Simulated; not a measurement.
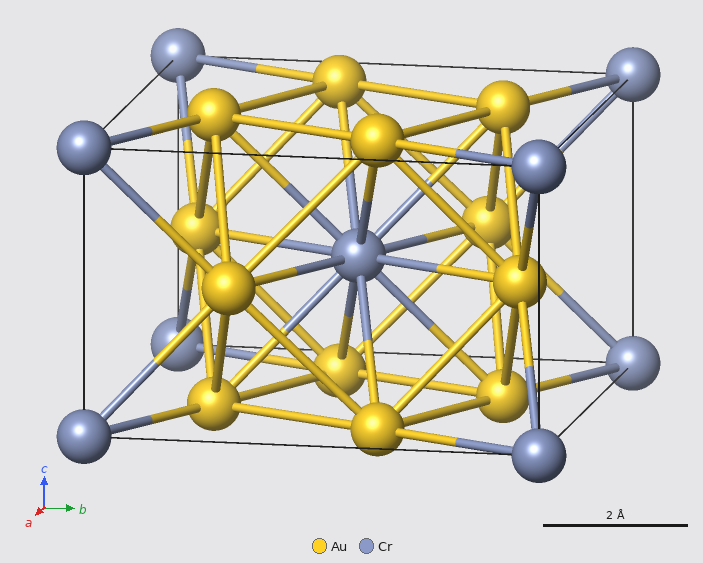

This ball-and-stick model is shown slightly off an axis. The lines enclose the conventional unit cell; boundary atoms appear with their images.

CrAu4, space group I4/m (No. 87), a = 6.492 Å, b = 6.492 Å, c = 4.121 Å, α = 90.00°, β = 90.00°, γ = 90.00°. The initial geometry was a structure listed in the Materials Project. Earlier steps of the study, as a rule a relaxation of our own, may have changed the cell and positions, so they can lie some per cent off the listed ones. It was run through an electronic-structure code as a DFT input.

This one geometry was computed with an electronic-structure code (DFT, plane waves, PAW) at three levels of theory: PBEsol, PBE and LDA.

Which level gives the highest pressure at this volume, and what does that say about its equilibrium volume?

Answer. Highest: PBE (0.0 GPa), which points to the largest equilibrium volume. Lowest, with the smallest volume: LDA (-12.3 GPa). Levels within 0.5 GPa of each other can't be told apart.

How does the band gap change with the level of theory?

Answer. All levels give a metal.

Collect the results in a table.

Answer.
| level | cutoff (eV) | k-mesh of the run's cell | gap (eV) | pressure (GPa) | absolute moment (μB/atom) |
| --- | --- | --- | --- | --- | --- |
| PBEsol | 420 | 8×8×4 | metal | -7.6 | 0.82 |
| PBE | 420 | 8×8×4 | metal | 0.0 | 0.83 |
| LDA | 420 | 8×8×4 | metal | -12.3 | 0.80 |

Gaps are taken on the k-mesh, the band path or extra points of each run.

Time and hardware: 3 timed runs behind this (inputs of 10 atoms) took 36 s to 3.3 min of wall time each, on 4 threads of Arm Neoverse V2. For example: LDA single point, 36 s; PBEsol single point, 38 s. Launch command: `dft run input.yaml --threads 4 --pin off --max-ram 7168MiB --backend cpu --events-out ev --progress --plain --runs-dir out`. The times give a sense of scale, and aren't a controlled comparison. The hosts were shared, and the program was a development build.
